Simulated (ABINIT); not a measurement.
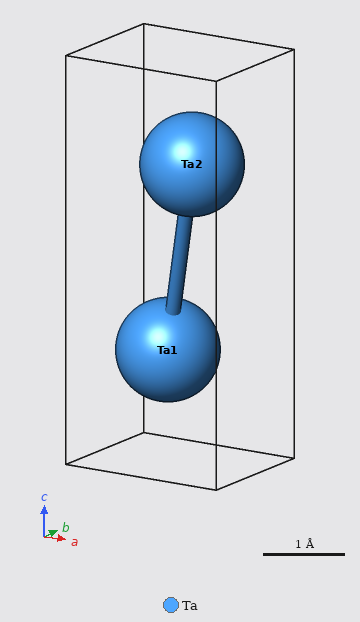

Figure 1. The input geometry (ball-and-stick view of the cell of the calculation, seen slightly off an axis; atoms are numbered from 1 in the order of the input). An atom can appear more than once, as a periodic image. Near neighbours in the periodic cell (some may lie outside the picture): Ta has 12 Ta at 2.90 to 3.08 Å.

**Ta: single-point calculation**

Ta (2 atoms in the cell), computed with Kohn-Sham DFT of a periodic cell, WC, JTH PAW PBE v2.0, no spin polarisation (ABINIT 10.8.3).

The structure derives from a Materials Project entry.

Log:
```
.Version 10.8.3 of ABINIT
 Symmetries : space group P6_3/m m c (#194); Bravais hP (primitive hexag.)
================================================================================
 Values of the parameters that define the memory need of the present run
     intxc =       0    ionmov =       0      iscf =      17    lmnmax =      18
     lnmax =       6     mgfft =      45  mpssoang =       3    mqgrid =    3001
     natom =       2  nloc_mem =       2    nspden =       1   nspinor =       1
    nsppol =       1      nsym =      24    n1xccc =       1    ntypat =       1
    occopt =       3   xclevel =       2
       mpw =        1366          nfft =       25920          nkpt =          48
 PAW method is used; the additional fine FFT grid is defined by:
   mgfftf=        60    nfftf =     77760
================================================================================
================================================================================

--------------------------------------------------------------------------------
------------- Echo of variables that govern the present computation ------------
--------------------------------------------------------------------------------
 -outvars: echo values of preprocessed input variables --------
            acell      1.0000000000E+00  1.0000000000E+00  1.0000000000E+00 Bohr
              amu      1.80947900E+02
             ecut      2.30000000E+01 Hartree
           enunit           2
              ixc          23
         kptrlatt       11    0    0      0   11    0      0    0    5
          kptrlen      4.88142147E+01
            natom           2
            nband          17
            ngfft          24      24      45
          ngfftdg          36      36      60
             nkpt          48
            nstep         100
             nsym          24
           ntypat           1
           occopt           3
        pawecutdg      4.50000000E+01 Hartree
         pawxcdev           0
           prtden           0
        prtebands           0
           prteig           0
            prtwf           0
            rprim      5.4809088767E+00  0.0000000000E+00  0.0000000000E+00
                      -2.7404544384E+00  4.7466063231E+00  0.0000000000E+00
                       0.0000000000E+00  0.0000000000E+00  9.7628429448E+00
          spgroup         194
           tolvrs      1.00000000E-09
           tsmear      1.83747000E-03 Hartree
            typat      1  1
           useylm           1
           xangst     -1.7639508654E-11  1.6745305957E+00  1.2915684991E+00
                       1.4501860353E+00  8.3726529787E-01  3.8747054974E+00
            xcart     -3.3333840351E-11  3.1644042154E+00  2.4407107362E+00
                       2.7404544383E+00  1.5822021077E+00  7.3221322086E+00
             xred      3.3333333333E-01  6.6666666667E-01  2.5000000000E-01
                       6.6666666667E-01  3.3333333333E-01  7.5000000000E-01
            znucl       73.00000

================================================================================

 chkinp: Checking input parameters for consistency.

================================================================================
== DATASET  1 ==================================================================

--- !DatasetInfo
iteration_state: {dtset: 1, }
dimensions: {natom: 2, nkpt: 48, mband: 17, nsppol: 1, nspinor: 1, nspden: 1, mpw: 1366, }
cutoff_energies: {ecut:  23.0, pawecutdg:  45.0, }
electrons: {nelect:   2.60000000E+01, charge:   0.00000000E+00, occopt:   3.00000000E+00, tsmear:   1.83747000E-03, }
meta: {optdriver: 0, ionmov: 0, optcell: 0, iscf: 17, paral_kgb: 0, }
...

 Exchange-correlation functional for the present dataset will be:
  GGA: Wu Cohen functional - ixc=23
  Z. Wu and R. E. Cohen, PRB 73, 235116 (2006)

 Real(R)+Recip(G) space primitive vectors, cartesian coordinates (Bohr,Bohr^-1):
 R(1)=  5.4809089  0.0000000  0.0000000  G(1)=  0.1824515  0.1053384  0.0000000
 R(2)= -2.7404544  4.7466063  0.0000000  G(2)=  0.0000000  0.2106768  0.0000000
 R(3)=  0.0000000  0.0000000  9.7628429  G(3)=  0.0000000  0.0000000  0.1024292
 Unit cell volume ucvol=  2.5398736E+02 bohr^3
 Angles (23,13,12)=  9.00000000E+01  9.00000000E+01  1.20000000E+02 degrees

 Coarse grid specifications (used for wave-functions):

 getcut: wavevector=  0.0000  0.0000  0.0000  ngfft=  24  24  45
         ecut(hartree)=     23.000   => boxcut(ratio)=   2.02829

 Fine grid specifications (used for densities):

 getcut: wavevector=  0.0000  0.0000  0.0000  ngfft=  36  36  60
         ecut(hartree)=     45.000   => boxcut(ratio)=   2.03518

--- Pseudopotential description ------------------------------------------------
- pspini: atom type   1  psp file is ./Ta.GGA_PBE-JTH.xml
 Pseudopotential format is: paw10
 basis_size (lnmax)=  6 (lmn_size= 18), orbitals=   0   0   1   1   2   2
 Spheres core radius: rc_sph= 2.41973345
 Shapefunction is SIN type: shapef(r)=[sin(pi*r/rshp)/(pi*r/rshp)]**2
 Radius for shape functions =  2.11065461
 Compensation charge density is not taken into account in XC energy/potential

   3.99927498E+03                                ecore*ucvol(ha*bohr**3)
--------------------------------------------------------------------------------

================================================================================

--- !BeginCycle
iteration_state: {dtset: 1, }
solver: {iscf: 17, nstep: 100, nline: 4, wfoptalg: 10, }
tolerances: {tolvrs: 1.00E-09, }
...

     iter   Etot(hartree)      deltaE(h)  residm     nres2
 ETOT  1  -114.76693833793    -1.148E+02 1.186E+01 1.835E+00
 ETOT  2  -118.10950418710    -3.343E+00 9.911E-02 4.086E+00
 ETOT  3  -118.10511156585     4.393E-03 6.129E-02 1.706E+00
 ETOT  4  -118.09676127752     8.350E-03 8.967E-03 2.887E-02
 ETOT  5  -118.09760575603    -8.445E-04 4.816E-03 1.291E-03
 ETOT  6  -118.09761780728    -1.205E-05 2.187E-03 6.347E-04
 ETOT  7  -118.09761671996     1.087E-06 3.704E-03 1.120E-05
 ETOT  8  -118.09761709036    -3.704E-07 1.521E-03 3.195E-06
 ETOT  9  -118.09761708988     4.771E-10 1.386E-03 1.768E-08
 ETOT 10  -118.09761709204    -2.154E-09 6.705E-04 5.962E-09
 ETOT 11  -118.09761709228    -2.422E-10 5.779E-04 5.019E-11

 At SCF step   11       nres2   =  5.02E-11 < tolvrs=  1.00E-09 =>converged.

 Cartesian components of stress tensor (hartree/bohr^3)
  sigma(1 1)=  2.53698818E-04  sigma(3 2)=  0.00000000E+00
  sigma(2 2)=  2.53698817E-04  sigma(3 1)=  0.00000000E+00
  sigma(3 3)=  1.89558234E-04  sigma(2 1)=  6.55705489E-13

--- !ResultsGS
iteration_state: {dtset: 1, }
comment   : Summary of ground state results
lattice_vectors:
- [  5.4809089,   0.0000000,   0.0000000, ]
- [ -2.7404544,   4.7466063,   0.0000000, ]
- [  0.0000000,   0.0000000,   9.7628429, ]
lattice_lengths: [   5.48091,    5.48091,    9.76284, ]
lattice_angles: [ 90.000,  90.000, 120.000, ] # degrees, (23, 13, 12)
lattice_volume:   2.5398736E+02
convergence: {deltae: -2.422E-10, res2:  5.019E-11, residm:  5.779E-04, diffor: null, }
etotal    :  -1.18097617E+02
entropy   :   0.00000000E+00
fermie    :   4.46581683E-02
cartesian_stress_tensor: # hartree/bohr^3
- [  2.53698818E-04,   6.55705489E-13,   0.00000000E+00, ]
- [  6.55705489E-13,   2.53698817E-04,   0.00000000E+00, ]
- [  0.00000000E+00,   0.00000000E+00,   1.89558234E-04, ]
pressure_GPa:  -6.8350E+00
xred      :
- [  3.3333E-01,   6.6667E-01,   2.5000E-01, Ta]
- [  6.6667E-01,   3.3333E-01,   7.5000E-01, Ta]
cartesian_forces: # hartree/bohr
- [ -1.22819284E-29,   1.34728519E-28,  -0.00000000E+00, ]
- [  1.22819284E-29,  -1.34728519E-28,  -0.00000000E+00, ]
force_length_stats: {min:   1.35287175E-28, max:   1.35287175E-28, mean:   1.35287175E-28, }
...

 Integrated electronic density in atomic spheres:
 ------------------------------------------------
 Atom  Sphere_radius  Integrated_density
    1        2.41973         10.59006552
    2        2.41973         10.59006552

================================================================================

 ----iterations are completed or convergence reached----

 Mean square residual over all n,k,spin=   57.805E-07; max=  57.787E-05
 reduced coordinates (array xred) for    2 atoms
       0.333333333333      0.666666666667      0.250000000000
       0.666666666667      0.333333333333      0.750000000000
 rms dE/dt=  4.5656E-28; max dE/dt=  1.0771E-27; dE/dt below (all hartree)
    1       0.000000000000     -0.000000000000      0.000000000000
    2      -0.000000000000      0.000000000000      0.000000000000

 cartesian coordinates (angstrom) at end:
    1     -0.00000000001764     1.67453059573905     1.29156849912711
    2      1.45018603530016     0.83726529786952     3.87470549738133

 cartesian forces (hartree/bohr) at end:
    1     -0.00000000000000     0.00000000000000    -0.00000000000000
    2      0.00000000000000    -0.00000000000000    -0.00000000000000
 frms,max,avg= 7.8108087E-29 1.3472852E-28   0.000E+00  0.000E+00  0.000E+00 h/b

 cartesian forces (eV/Angstrom) at end:
    1     -0.00000000000000     0.00000000000000    -0.00000000000000
    2      0.00000000000000    -0.00000000000000    -0.00000000000000
 frms,max,avg= 4.0164793E-27 6.9280190E-27   0.000E+00  0.000E+00  0.000E+00 e/A
 length scales=  1.000000000000  1.000000000000  1.000000000000 bohr
              =  0.529177210544  0.529177210544  0.529177210544 angstroms
 Fermi (or HOMO) energy (hartree) =   0.04466   Average Vxc (hartree)=  -0.45647
 Eigenvalues (hartree) for nkpt=  48  k points:
 kpt#   1, nband= 17, wtk=  0.00165, kpt=  0.0000  0.0000  0.0000 (reduced coord)
  -2.44089   -2.43874   -1.22483   -1.19494   -1.19060   -1.19060   -1.18759   -1.18759
  -0.25595   -0.13595    0.02320    0.04059    0.06573    0.06573    0.08632    0.08632
   0.15225
      occupation numbers for kpt#   1
   2.00000    2.00000    2.00000    2.00000    2.00000    2.00000    2.00000    2.00000
   2.00000    2.00000    1.99998    1.80281    0.00002    0.00002    0.00000    0.00000
   0.00000
 prteigrs : prtvol=0 or 1, do not print more k-points.

 Fermi (or HOMO) energy (eV) =   1.21521   Average Vxc (eV)= -12.42126
 Eigenvalues (   eV  ) for nkpt=  48  k points:
 kpt#   1, nband= 17, wtk=  0.00165, kpt=  0.0000  0.0000  0.0000 (reduced coord)
 -66.42011  -66.36161  -33.32931  -32.51602  -32.39783  -32.39783  -32.31607  -32.31607
  -6.96477   -3.69937    0.63118    1.10456    1.78849    1.78849    2.34883    2.34883
   4.14288
 prteigrs : prtvol=0 or 1, do not print more k-points.

--- !EnergyTerms
iteration_state     : {dtset: 1, }
comment             : Components of total free energy in Hartree
kinetic             :  1.19786804739088E+01
hartree             :  1.62822410284144E+01
xc                  : -1.62502480720319E+01
Ewald energy        : -9.69966417640463E+01
psp_core            :  1.57459608657978E+01
local_psp           : -1.62212797437355E+01
PAW spherical_terms : -3.26356442608918E+01
internal            : -1.18096931472584E+02
'-kT*entropy'       : -6.91367742441938E-04
total_energy        : -1.18097622840327E+02
total_energy_eV     : -3.21360002984032E+03
...

--- !EnergyTermsDC
iteration_state     : {dtset: 1, }
comment             : '"Double-counting" decomposition of free energy'
band_energy         : -2.46705084356003E+01
Ewald energy        : -9.69966417640463E+01
psp_core            :  1.57459608657978E+01
xc_dc               : -2.44878729726502E+01
PAW spherical_terms :  1.23121365819639E+01
internal            : -1.18096925724535E+02
'-kT*entropy'       : -6.91367742441938E-04
total_energy_dc     : -1.18097617092278E+02
total_energy_dc_eV  : -3.21359987342793E+03
...

--- !EnergyTermsWithPAWCore
iteration_state     : {dtset: 1, }
comment             : 'Components of total free energy, including PAW core contributions'
Total energy        : -3.12076210148375E+04
Total energy DC     : -3.12076210090895E+04
Total energy (eV)   : -8.49202629252937E+05
Total energy DC (eV): -8.49202629096525E+05
...

 Cartesian components of stress tensor (hartree/bohr^3)
  sigma(1 1)=  2.53698818E-04  sigma(3 2)=  0.00000000E+00
  sigma(2 2)=  2.53698817E-04  sigma(3 1)=  0.00000000E+00
  sigma(3 3)=  1.89558234E-04  sigma(2 1)=  6.55705489E-13

-Cartesian components of stress tensor (GPa)         [Pressure= -6.8350E+00 GPa]
- sigma(1 1)=  7.46407693E+00  sigma(3 2)=  0.00000000E+00
- sigma(2 2)=  7.46407689E+00  sigma(3 1)=  0.00000000E+00
- sigma(3 3)=  5.57699579E+00  sigma(2 1)=  1.92915215E-08

== END DATASET(S) ==============================================================
================================================================================

 -outvars: echo values of variables after computation  --------
            acell      1.0000000000E+00  1.0000000000E+00  1.0000000000E+00 Bohr
           etotal     -1.1809761709E+02
            fcart     -1.2281928434E-29  1.3472851907E-28 -0.0000000000E+00
                       1.2281928434E-29 -1.3472851907E-28 -0.0000000000E+00
            rprim      5.4809088767E+00  0.0000000000E+00  0.0000000000E+00
                      -2.7404544384E+00  4.7466063231E+00  0.0000000000E+00
                       0.0000000000E+00  0.0000000000E+00  9.7628429448E+00
           strten      2.5369881833E-04  2.5369881702E-04  1.8955823408E-04
                       0.0000000000E+00  0.0000000000E+00  6.5570548932E-13
           xangst     -1.7639508654E-11  1.6745305957E+00  1.2915684991E+00
                       1.4501860353E+00  8.3726529787E-01  3.8747054974E+00
             xred      3.3333333333E-01  6.6666666667E-01  2.5000000000E-01
                       6.6666666667E-01  3.3333333333E-01  7.5000000000E-01
 Calculation completed.
```

The run was set up as follows.

Input file:
```
# Pseudopotentials
pp_dirpath "./"
pseudos "Ta.GGA_PBE-JTH.xml"

# Structure
acell 3*1.0
rprim
     5.4809088767     0.0000000000     0.0000000000
    -2.7404544384     4.7466063231     0.0000000000
     0.0000000000     0.0000000000     9.7628429448
ntypat 1
znucl 73
natom 2
typat 1 1
xred
     0.3333333333     0.6666666667     0.2500000000
     0.6666666667     0.3333333333     0.7500000000

# Plane-wave basis
ecut 23.0
pawecutdg 45.0
pawxcdev 0

# k points
kptopt 1
ngkpt 11 11 5
nshiftk 1
shiftk 0.0 0.0 0.0

# Exchange and correlation
ixc 23

# Bands and occupations
nband 17
occopt 3
tsmear 0.00183747

# SCF cycle
nstep 100
tolvrs 1.0e-9

# Output
iomode 3
prtwf 0
prtden 0
prteig 0
prtebands 0
enunit 2
```

Launched with:
```bash
abinit run.abi > log 2>&1
```

Results in brief:

| quantity | value |
| --- | --- |
| outcome | converged |
| space group (tolerance 0.01 Å) | P6₃/mmc (194) |
| electrons treated | 26 |
| free energy | −3213.5999 eV |
| Fermi energy | 1.215 eV |
| gap on the k-point mesh | none (metallic) |
| pressure | −6.84 GPa |
| largest force (length of the vector) | under 0.001 eV/Å |
| hardware | 1 thread of Arm Neoverse N1, 24 GiB of memory available, shared host |
| wall time | 55 s |
| peak memory | 0.14 GiB |

Remarks:

Spin–orbit coupling is left out, which matters for Ta. The cell is under a tension of 6.8 GPa at this level, so it is not at its volume of zero pressure.
